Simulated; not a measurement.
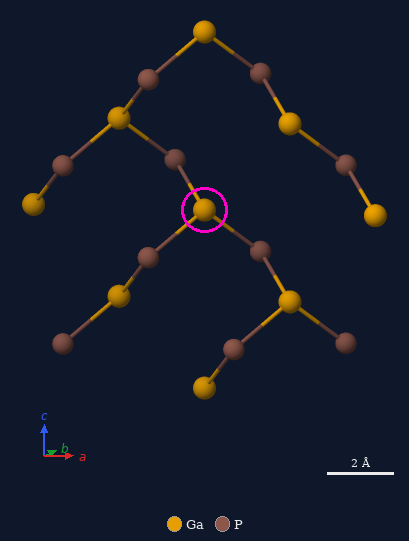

Perfect GaP. Style: ball-and-stick. Shown: the atoms within 6.0 Å of one point, in a slice 3.4 Å thick across the line of sight, slightly off an axis.

The calculation used DFT PBE, scalar-relativistic, plane waves, PAW. Set-up: plane-wave cutoff 420 eV; k-point mesh 2 × 2 × 2; occupations gaussian; smearing width 0.01 eV; mesh shifted by (0.5, 0.5, 0.5); collinear spin. The cell is small and the k-mesh coarse, so the numbers are rough. A uniform background neutralises the charged cell. The axes drawn are those of the host's conventional cell.

A gallium atom is replaced by copper at the ringed place, in charge state −1. The supercell has 32 sites, and the atoms are relaxed at the host's cell.

> How do the neighbours respond?

In the host the Ga atom has 4 P at 2.38 Å; the Cu atom ends with 4 P at 2.30 Å. Of the host's atoms, a phosphorus atom moves furthest from its site, by 0.08 Å.

The relaxed defect, seen from the same direction:

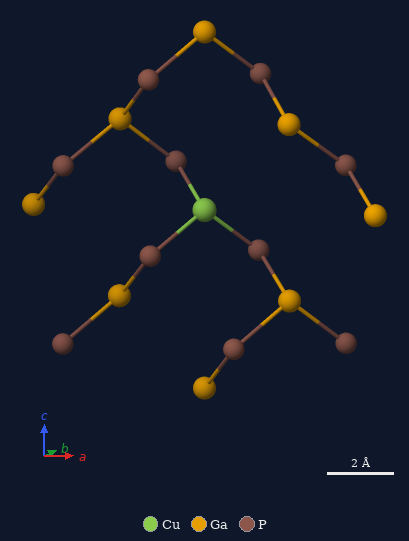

Wall times with 32 atoms in the input, where recorded: PBE single point, 14 s; PBE relaxation, 1.9 min. They ran on 4 threads of Arm Neoverse V1. The times give a sense of scale, and aren't a controlled comparison. The machines were shared with other jobs. The program was a development build.
